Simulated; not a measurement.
Cell and atoms:

```
CELL_PARAMETERS angstrom
4.59902 0.00000 0.00000
-2.29951 3.98287 0.00000
0.00000 0.00000 22.48504
ATOMIC_POSITIONS crystal
Cd 0.00000 0.00000 0.00026
Hg 0.33333 0.66667 0.16671
Te 0.66667 0.33333 0.20845
Te 0.33333 0.66667 0.04125
Cd 0.66667 0.33333 0.33359
Hg 0.00000 0.00000 0.50004
Te 0.33333 0.66667 0.54178
Te 0.00000 0.00000 0.37459
Cd 0.33333 0.66667 0.66693
Hg 0.66667 0.33333 0.83337
Te 0.00000 0.00000 0.87511
Te 0.66667 0.33333 0.70792
```

Give a crystallographic description of this input.

Composition: CdHgTe2. Space group R3m (No. 160), lattice rhombohedral (trigonal R). Atoms per cell: 12 (3 Cd, 3 Hg, 6 Te). Cd bonds to four Te in a tetrahedral arrangement at 2.81 Å. Each Hg atom is coordinated by four Te in a tetrahedral arrangement at 2.82 Å. Te takes two kinds of site: 3a with three Hg and one Cd in a tetrahedral arrangement (2.82 Å to Hg, 2.81 Å to Cd); 3a with three Cd and one Hg in a tetrahedral arrangement (2.81 Å to Cd, 2.82 Å to Hg). The bonds build a three-dimensional framework.

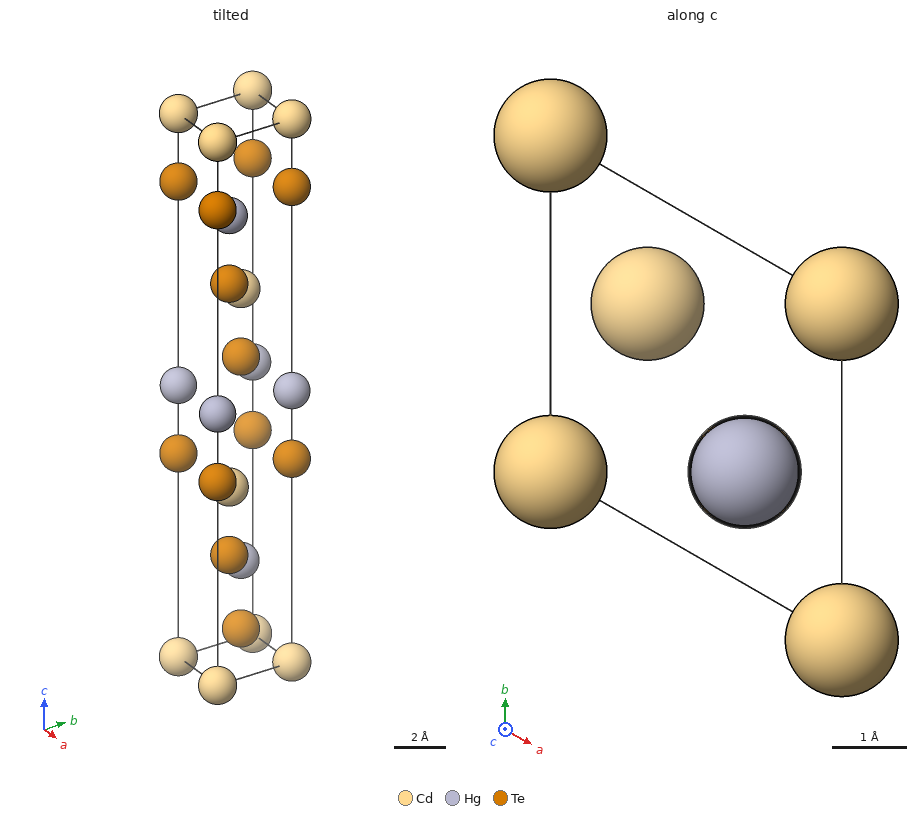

A spheres-only rendering, viewed slightly off an axis and along the c axis. The wireframe shows the conventional unit cell.

Its origin is a structure based on an entry of the Materials Project. The picture shows the end point of a geometry optimisation with DFT PBEsol, scalar-relativistic, plane waves, PAW.

Time and hardware: a run of the PBEsol cell relaxation behind this (4 atoms in its input) took 2.3 min (wall time) on 4 threads of Arm Neoverse V2, with a peak memory of 1.1 GiB. Command: `dft run input.yaml --threads 4 --pin off --max-ram 9216MiB --backend cpu --events-out ev --progress --plain --runs-dir out`. The host was shared, and the program was a development build.
